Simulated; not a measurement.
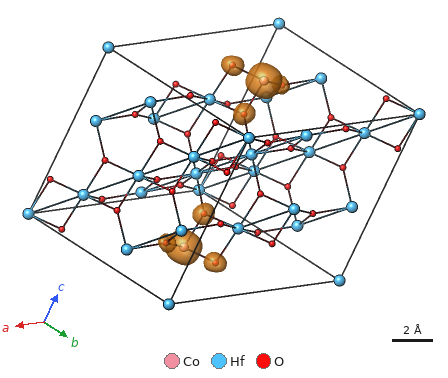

*Hf$_{15}$CoO$_{32}$ (cell with a defect). Isosurface of the spin density (up minus down) at +0.1 e/Å³ (orange), seen at an oblique angle. Sticks mark near contacts.*

Spin-polarised.

Computed with DFT PBEsol, scalar-relativistic, plane waves, PAW.

Core electrons are frozen (PAW), and the valence fields are smoothed inside the atomic spheres.

```
Co Hf O
1.0
     4.83012    4.83012   -6.41943
    -4.83012    4.83012    6.41943
     4.83012   -4.83012    6.41943
Co Hf O
1 15 32
Cartesian
  0.0000 4.8301 0.0000
  0.0000 4.8301 3.1590
  4.8301 0.0000 0.0000
  4.8301 0.0000 3.2604
  0.0000 0.0000 0.0000
  0.0000 0.0000 3.2097
  0.0000 0.0000 6.4194
  0.0000 0.0000 9.6291
  2.4138 2.4163 1.5964
  2.4163 2.4138 4.8230
  2.4163 2.4138 8.0158
  2.4138 2.4163 -1.5964
  2.3874 7.2175 1.5918
  2.4427 -2.3874 4.8276
  2.4427 -2.3874 8.0113
  2.3874 7.2175 -1.5918
  0.9234 3.9067 1.5061
  0.9386 3.8915 4.7936
  5.7688 -0.9386 1.6258
  5.7535 -0.9234 4.9134
  5.7616 3.8808 -4.8127
  0.9494 -0.9315 4.8127
  0.9494 -0.9315 8.0262
  5.7616 3.8808 4.8127
  1.4944 1.4508 0.0000
  1.4771 1.4771 3.2097
  1.4508 1.4944 6.4194
  1.4771 1.4771 9.6291
  1.4441 6.2742 0.0000
  1.4697 6.2998 3.2136
  6.3126 1.4825 0.0000
  6.2998 1.4697 3.2057
  3.3793 3.3357 0.0000
  3.3530 3.3530 3.2097
  3.3357 3.3793 6.4194
  3.3530 3.3530 -3.2097
  -1.4825 3.3477 6.4194
  3.3604 -1.4697 3.2059
  3.3860 -1.4441 6.4194
  -1.4697 3.3604 3.2137
  3.8915 0.9386 1.6258
  3.9067 0.9234 4.9134
  -0.9234 5.7535 1.5061
  -0.9386 5.7688 4.7936
  3.8808 5.7616 1.6067
  -0.9315 0.9494 11.2321
  -0.9315 0.9494 1.6067
  3.8808 5.7616 -1.6067
```

> Describe the spin distribution.

The largest spin moments sit on Co: +3.1 μB in one cell of 48 atoms, with smaller moments on other sites: O (up to +0.25 μB): a single local moment. The cell of the calculation (48 atoms) carries 5.0 μB of net spin moment.

The PBEsol relaxation behind this (48 atoms in its input) took 6.1 min on 4 threads of AMD EPYC 7B13 (Zen 3), with a peak memory of 3.9 GiB. Command: `dft run input.yaml --threads 4 --pin off --max-ram 10240MiB --backend cpu --events-out ev --progress --plain --runs-dir out`. The host was shared with other jobs. The program was a development build.
